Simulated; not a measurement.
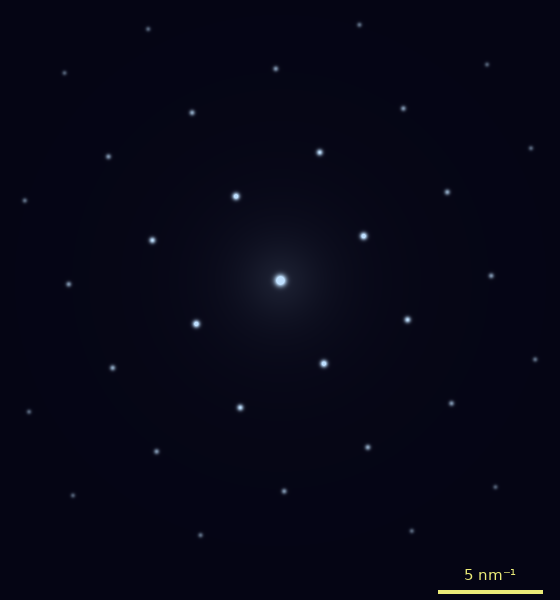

Computed electron diffraction pattern, 80 kV, single scattering only, B = 0.8 Å².

It belongs to NbN, space group Fm-3m (No. 225), a = 4.39 Å. Structure: the geometry relaxed (final pressure about 5 GPa) with the program, DFT, PAW plane waves, r2scan.

Measure the pattern against the scale bar and name the zone.

The spots form a square net with both shortest vectors at d = 2.19 Å, 90.0° apart. They index as 2 0 0 and 0 2 0, so the zone axis is [001] (or an equivalent direction of <001>).

Which reflections of this zone are missing, and why?

The lattice centring (F) removes all reflections that break h + k = 2n, h + l = 2n.

The run behind this (2 atoms in its input) took 19 s of wall time on 2 threads of Arm Neoverse V1. The host was shared, and the program was a development build.
